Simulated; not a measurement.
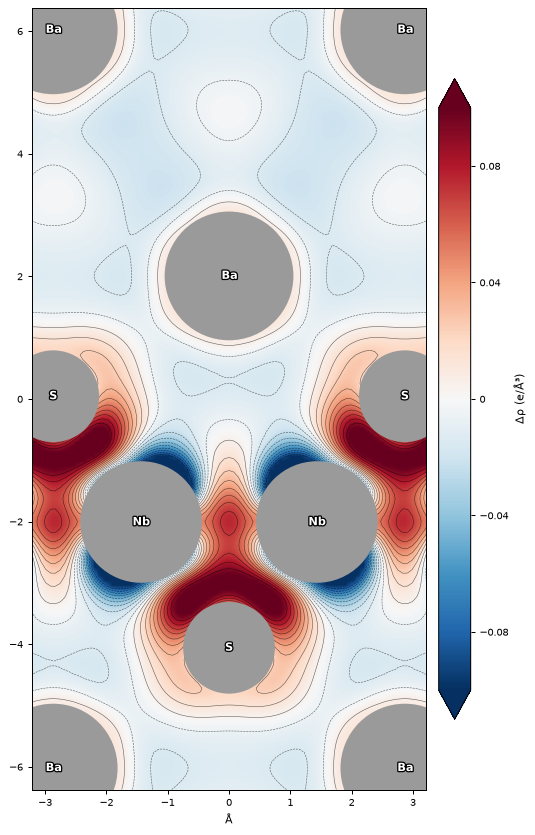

The picture shows: BaNbS3. Density of the crystal less the sum of free-atom densities: a map on the (110) plane of the conventional cell, with grey discs over the atomic cores. Cores are masked to 1.0 Å (Ba), 1.0 Å (Nb) and 0.7 Å (S).

Space group P6_3/mmc. The cell comes from a database of computed structures, not from a measurement.

Theory: DFT PBE, scalar-relativistic, plane waves, PAW.

Core electrons are frozen (PAW), so the fields are smoothed inside the atomic spheres.

The calculation's input:

```
crystal:
  lattice:
    - [6.9526556348, 0.0, 0.0]
    - [-3.4763278174, 6.0211764035, 0.0]
    - [0.0, 0.0, 5.73582701]
  atoms:
    - { symbol: Ba, position: [0.66666667, 0.33333333, 0.25] }
    - { symbol: Ba, position: [0.33333333, 0.66666667, 0.75] }
    - { symbol: Nb, position: [0.0, 0.0, 0.0] }
    - { symbol: Nb, position: [0.0, 0.0, 0.5] }
    - { symbol: S, position: [0.82962653, 0.17037347, 0.75] }
    - { symbol: S, position: [0.65925306, 0.82962653, 0.25] }
    - { symbol: S, position: [0.17037347, 0.34074694, 0.25] }
    - { symbol: S, position: [0.82962653, 0.65925306, 0.75] }
    - { symbol: S, position: [0.34074694, 0.17037347, 0.75] }
    - { symbol: S, position: [0.17037347, 0.82962653, 0.25] }
basis:
  ecutwfc: 420
  fft_grid_basis: typed
kpoints:
  mp_grid: { grid: [6, 6, 6] }
hamiltonian:
  xc: pbe
  pseudopotentials: { kind: paw }
scf:
  occupations: { method: gaussian, width: 0.05 }
output:
  forces: true
  stress: true
  eigenvalues: true
  bader: true
  write_density: true
  volumetric_format: npy
  elf: true
```

Run with:

```sh
dft run input.yaml --threads 2 --pin off --max-ram 4096MiB --backend cpu --events-out ev --progress --plain --runs-dir out
```

The picture shows the conventional cell (a = 6.95 Å, b = 6.95 Å, c = 5.74 Å, α = 90.00°, β = 90.00°, γ = 120.00°).

Read the map: where is density gained and where lost?

Answer. Nb–S (2.50 Å): Δρ is +0.08 e/Å³ at the midpoint. Nb–Nb (2.87 Å): Δρ is +0.08 e/Å³ at the midpoint. Ba–S (3.48 Å): Δρ is about zero at the midpoint, so little or no bond charge builds up halfway. Over the whole cell, outside the masked cores, the largest gain, 0.12 e/Å³, lies 1.0 Å from a sulfur nucleus and 1.6 Å from a niobium one, and the largest loss lies at the edge of the masked core of Nb. The rearranged charge, half the integral of |Δρ|, is about 0.24 e an atom. Bader charges: Ba +1.53, Nb +1.72 and S −1.08 e.

Metal or insulator at this level?

Answer. It is a metal at this level of theory.

Time and hardware: the run behind this (10 atoms in its input) took 85 s of wall time on 2 threads of Arm Neoverse N1, with a peak memory of 0.65 GiB. The host was shared, so the time is rough. The program was a development build.
